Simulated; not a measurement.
The input:

```
crystal:
  lattice:
    - [3.8591726331, 0.0, 0.0]
    - [0.0, 3.8591726331, 0.0]
    - [0.0, 0.0, 25.7061625641]
  atoms:
    - { symbol: Al, position: [0.5, 0.0, 0.2917588334] }
    - { symbol: Al, position: [0.0, 0.5, 0.2917588334] }
    - { symbol: Ta, position: [0.0, 0.0, 0.3750553] }
    - { symbol: Al, position: [0.5, 0.5, 0.3750553] }
    - { symbol: Al, position: [0.0, 0.5, 0.4583517667] }
    - { symbol: Al, position: [0.5, 0.0, 0.4583517667] }
    - { symbol: Ta, position: [0.5, 0.5, 0.5416482333] }
    - { symbol: Al, position: [0.0, 0.0, 0.5416482333] }
    - { symbol: Al, position: [0.5, 0.0, 0.6249447] }
    - { symbol: Al, position: [0.0, 0.5, 0.6249447] }
    - { symbol: Ta, position: [0.0, 0.0, 0.7082411666] }
    - { symbol: Al, position: [0.5, 0.5, 0.7082411666] }
basis:
  ecutwfc: 420
kpoints:
  mp_grid: { grid: [9, 9, 1] }
hamiltonian:
  xc: pbe
scf:
  occupations: { method: gaussian, width: 0.1 }
output:
  forces: true
  eigenvalues: true
  write_density: true
  write_potential: true
  elf: true
  volumetric_format: npy
relax:
  adjacent_minimum: "off"
  f_tol: 0.02
  max_steps: 60
efield:
  axis: 3
  dipole_correction: true
  ramp_width: 0.04
```

Launched with:
```bash
dft run input.yaml --threads 2 --pin off --max-ram 5632MiB --backend cpu --events-out ev --progress --plain --runs-dir out
```

What does the potential across the slab give for the work function?

The work function is 4.44 eV at the right face and 4.22 eV at the left. The vacuum levels differ by 0.22 eV, so the slab carries a dipole along its normal. The outermost atoms are 11.0 Å apart, which leaves 14.7 Å of vacuum in a cell 25.7 Å high.

Spin-orbit coupling is left out, which matters for Ta.

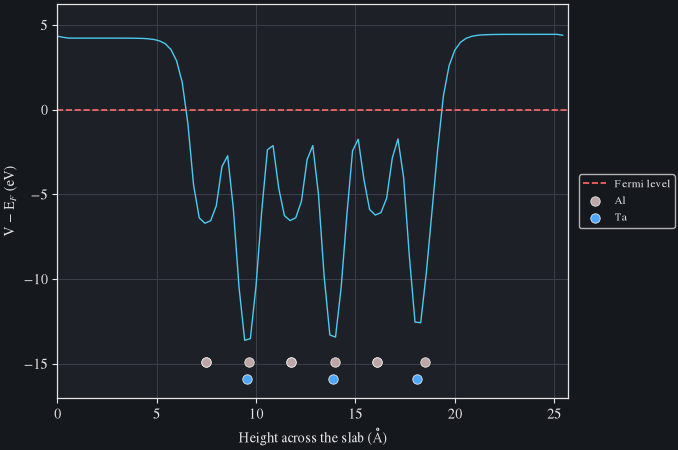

Plane-averaged electrostatic potential energy of an electron across the slab; circles at the bottom mark the heights of the atoms (positions after relaxation).

Run time: the PBE relaxation behind this (12 atoms in its input) needed 82 s of wall time on 2 threads of Arm Neoverse V2, with a peak memory of 0.63 GiB. The host was shared, and the program was a development build.
